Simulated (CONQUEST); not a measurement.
# Energy of AlN along an even scaling of the cell

System: AlN (8 atoms in the cell).
Method: Kohn-Sham DFT of a periodic cell, PBE, PseudoDojo NC PBE, no spin polarisation (CONQUEST 1.3).

The 7 runs differ only in the geometry, by an even scaling of the cell at fixed fractional positions. The structure derives from an entry of the Crystallography Open Database.

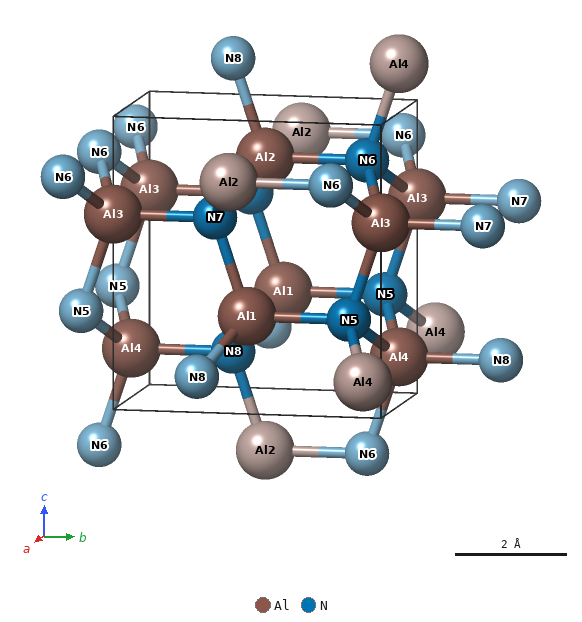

Figure 1. The structure of run 4 (ball-and-stick view of the cell of the calculation, seen slightly off an axis; neighbours outside the cell are drawn fainter; atoms are numbered from 1 in the order of the input).

## Input of run 4
```
IO.Title AlN
IO.Coordinates coords.dat
IO.FractionalAtomicCoords T
IO.Iprint 2
IO.Iprint_init 1
General.NumberOfSpecies 2
General.PseudopotentialType hamann
AtomMove.TypeOfRun static
AtomMove.FullStress T
Grid.PointsAlongX 36
Grid.PointsAlongY 60
Grid.PointsAlongZ 60
DM.SolutionMethod diagon
Diag.MPMesh T
Diag.GammaCentred T
Diag.MPMeshX 9
Diag.MPMeshY 6
Diag.MPMeshZ 5
Diag.kT 0.00183747
minE.SCTolerance 1e-6
SC.MaxIters 100
IO.AtomChargeOutput T
%block ChemicalSpeciesLabel
1 26.980 Al
2 14.010 N
%endblock
```

Command:
```bash
Conquest
```

Lattice vectors (Å) and fractional positions of run 4:
```
   3.113000    0.000000    0.000000
   0.000000    4.981000    0.000000
   0.000000    0.000000    5.391874
Al  0.000000  0.500000  0.333333
Al  0.500000  0.500000  0.833333
Al  0.000000  0.000000  0.666667
Al  0.500000  0.000000  0.166667
N   0.000000  0.880000  0.333333
N   0.500000  0.880000  0.833333
N   0.000000  0.380000  0.666667
N   0.500000  0.380000  0.166667
```

Run 2 has the same physical settings and fractional positions; its lattice vectors (Å) are:
```
   3.070927    0.000000    0.000000
   0.000000    4.913681    0.000000
   0.000000    0.000000    5.319002
```

## Results, with one run withheld

| run | volume per atom (Å³) | free energy per atom, from the lowest run given (meV) | pressure (GPa) | gap on the mesh (eV) |
| --- | --- | --- | --- | --- |
| 1 | 9.824 | 75.03 | 24.23 | 5.07 |
| 2 | 10.033 | ? | ? | ? |
| 3 | 10.242 | 26.93 | 13.33 | 5.05 |
| 4 | 10.451 | 12.55 | 8.90 | 4.87 |
| 5 | 10.660 | 3.59 | 4.76 | 4.66 |
| 6 | 10.869 | 0.00 | 0.80 | 4.47 |
| 7 | 11.078 | 1.38 | −2.70 | 4.27 |

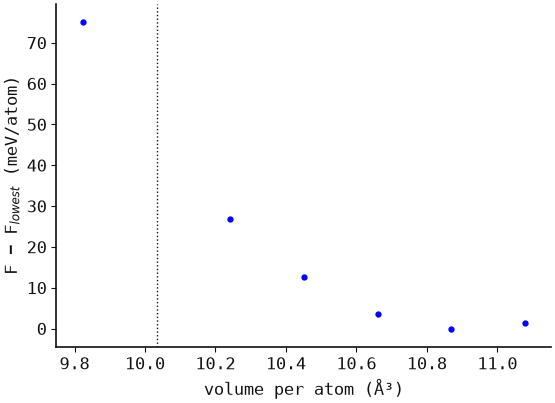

Figure 2. Free energy per atom of the runs given; the dotted line marks run 2.

Estimate the energy of run 2 from the others.

A cubic polynomial in V^(−2/3) (the Birch–Murnaghan form), fitted to the 6 runs given, misses them by at most 0.10 meV per atom. With x = V^(−2/3) − 0.20846 Å⁻², it reads F = 9.558 + 3659.6 x + 3.4302e+05 x² − 8.7143e+05 x³ (meV per atom). At run 2 it gives 47.69 meV per atom, and the run itself gives 47.45. The slope of the fit gives a pressure −dF/dV of 18.34 GPa there, and the run prints 18.21 GPa. The two needn't agree exactly: the fit is approximate, and the printed stress carries an error of its own. The fit has its minimum at 10.915 Å³ per atom, where V d²F/dV² gives 192 GPa. Cell shape and fractional positions are held, so this is the stiffness under even scaling; the relaxed bulk modulus wasn't computed. The gap on the mesh goes, without turning, from 5.07 eV in run 1 to 4.27 eV in run 7; run 2 has 5.06 eV. These are gaps of this functional on this mesh, which can miss the band edges; they aren't the measured gap.

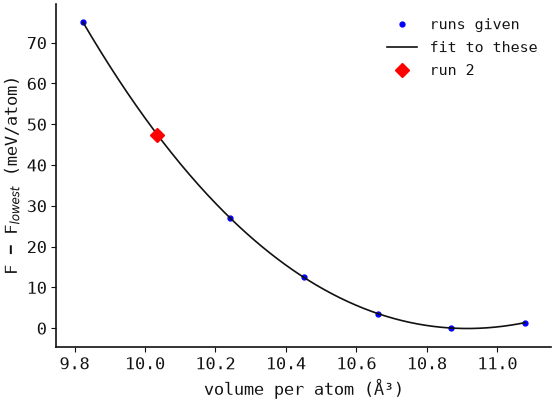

Figure 3. The fit and the withheld run.

## Some lines of the output (run 2)
```
[...]
      Using Fermi-Dirac smearing
          DFT Total Energy                 :       -50.619399547103527 Ha
          DFT Total Energy                 :       -51.024271534841660 Ha
          DFT Total Energy                 :       -51.057870518266796 Ha
          DFT Total Energy                 :       -51.057977468790732 Ha
          DFT Total Energy                 :       -51.057977588867672 Ha
          DFT Total Energy                 :       -51.057977589255820 Ha
      |* DFT total energy        =       -51.057977589255820 Ha
    force: Average pressure:     18.20505683 GPa
```

Notes: Points of doubt noted for this run: small atomic basis. With a small basis of atomic orbitals these values can differ much from converged plane-wave results.

Run times: 7 timed runs behind this (PBE equation of state) needed 86 s to 2 min of wall time each (median 91 s), on one thread of Intel Xeon Platinum 8488C (Sapphire Rapids). The hosts were shared with other jobs, which can slow a run.
